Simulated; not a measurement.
**W3O: density, localisation and related maps**

Input file:

```
crystal:
  lattice:
    - [4.8845028706, 0.0, 0.0]
    - [0.0, 4.8845028706, 0.0]
    - [0.0, 0.0, 4.8845028706]
  atoms:
    - { symbol: W, position: [0.5, 0.7498378361, 0.0] }
    - { symbol: W, position: [0.0, 0.4997915571, 0.75] }
    - { symbol: W, position: [0.25, -0.0002084429, 0.5] }
    - { symbol: W, position: [0.5, 0.2498378361, 0.0] }
    - { symbol: W, position: [0.0, 0.4997915571, 0.25] }
    - { symbol: W, position: [0.75, -0.0002084429, 0.5] }
    - { symbol: O, position: [0.5, 0.5066536966, 0.5] }
    - { symbol: O, position: [0.0, 0.0066536966, 0.0] }
basis:
  ecutwfc: 420
kpoints:
  mp_grid: { grid: [8, 8, 8] }
hamiltonian:
  xc: pbe
scf:
  occupations: { method: gaussian, width: 0.15 }
output:
  forces: true
  stress: true
  eigenvalues: true
  write_density: true
  write_potential: true
  elf: true
  volumetric_format: npy
```

Command:

```sh
dft run input.yaml --threads 2 --pin off --max-ram 5120MiB --backend cpu --events-out ev --progress --plain --runs-dir out
```

Below, planes, directions and counts refer to the conventional cell (a = 4.88 Å, b = 4.88 Å, c = 4.88 Å, α = 90.00°, β = 90.00°, γ = 90.00°).

Space group P4₂mc; a cell that goes back to a database of computed crystals (as listed there, or changed since), not necessarily the ambient phase.

The calculation used an electronic-structure code, DFT PBE, scalar-relativistic, plane waves, PAW.

The density is the valence pseudo-density of a PAW calculation; it isn't the true density close to the nuclei.

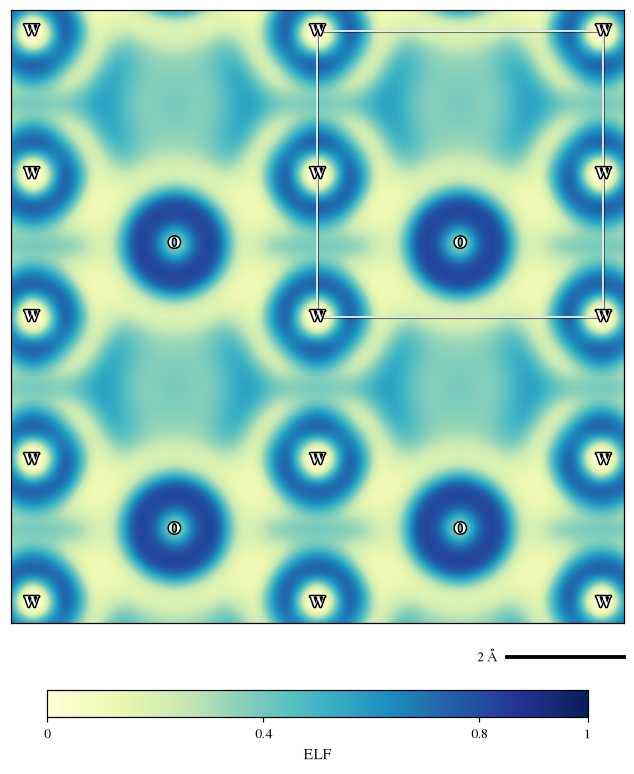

Figure 1. ELF on the (100) plane of the conventional cell.

Read the bonding off the picture.

Answer. The section cuts through W and O sites. W–W (2.44 Å): the ELF is about 0.40 at the midpoint. W–O (2.72 Å): the ELF is about 0.10 at the midpoint: no localised pair shows between them. W–O (2.75 Å): the ELF is about 0.10 at the midpoint (no shared electron pair shows on this line). The features right at W lie inside the PAW spheres, where the map follows smoothed inner orbitals and isn't to be read closely.

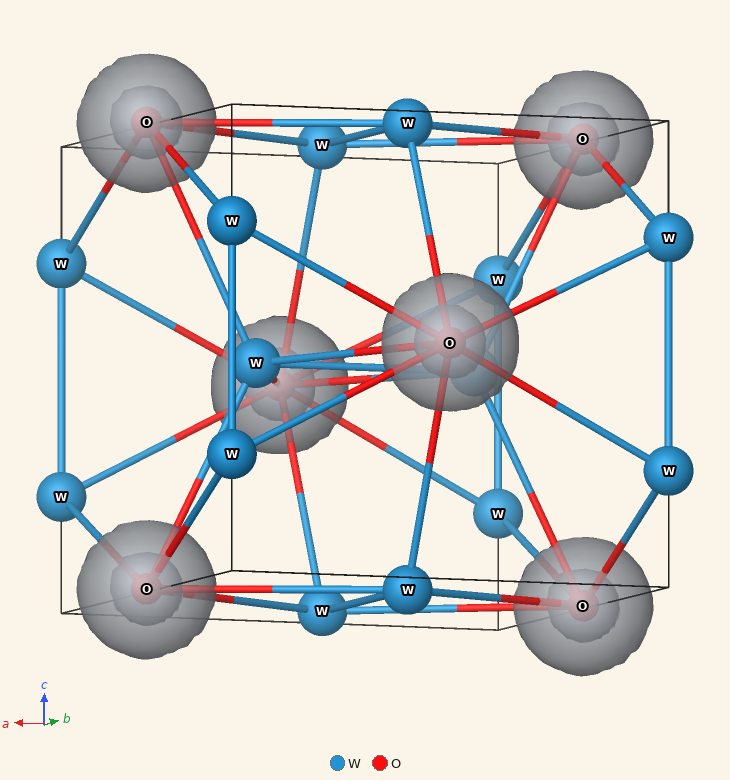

Figure 2. Isosurface of the electron localisation function at 0.75 (grey), seen at an oblique angle. Core shells and regions of very low density are left out. Sticks mark near contacts.

What do the ELF domains correspond to?

Answer. The surface consists of two regions wrapped around O (the valence shell of each), counted in one cell of 8 atoms. Any copies at cell faces, edges or corners count once. Along the contacts the grid gives the following. W–O (2.70 Å): the ELF is about 0.10 at the midpoint: no shared electron pair shows on this line.

Does the calculation give a band gap?

Answer. It has no gap at the Fermi level in this calculation; for some compounds with open d or f shells that is a failure of the functional, or of the magnetic order tried, and not a property.

The PBE single point behind this (8 atoms in its input) took 46 s of wall time on 2 threads of Intel Xeon at 2.5 GHz (Skylake/Cascade Lake), with a peak memory of 0.65 GiB. The host was shared with other jobs. The program was a development build.
